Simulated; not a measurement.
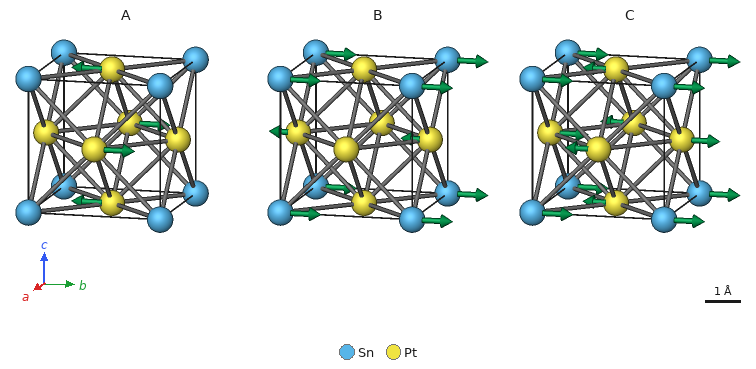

Modes of solid SnPt3 at 0.98 times its rest volume, space group Pm-3m (No. 221), at the zone centre (one member of each degenerate set). The green arrows give the relative displacements of the atoms. The picture is a ball-and-stick view of the cell of the calculation, seen slightly off an axis.

Method: DFT LDA, scalar-relativistic, plane waves, PAW.

The frequencies depend somewhat on the k-mesh and the smearing.

Give the symmetry species and the selection rules of each.

A is T₂u, silent by symmetry (neither infrared- nor Raman-active) (98 cm⁻¹). B is T₁u, infrared-active by symmetry (113 cm⁻¹). C is T₁u, infrared-active by symmetry (190 cm⁻¹). The crystal has a centre of inversion, so no mode is both. In a metal the free carriers screen the infrared response.

A run of the LDA phonon calculation behind this took 4.6 min of wall time on one thread of Arm Neoverse V1, with a peak memory of 1.8 GiB. The host was shared, so the time is rough. The program was a development build.
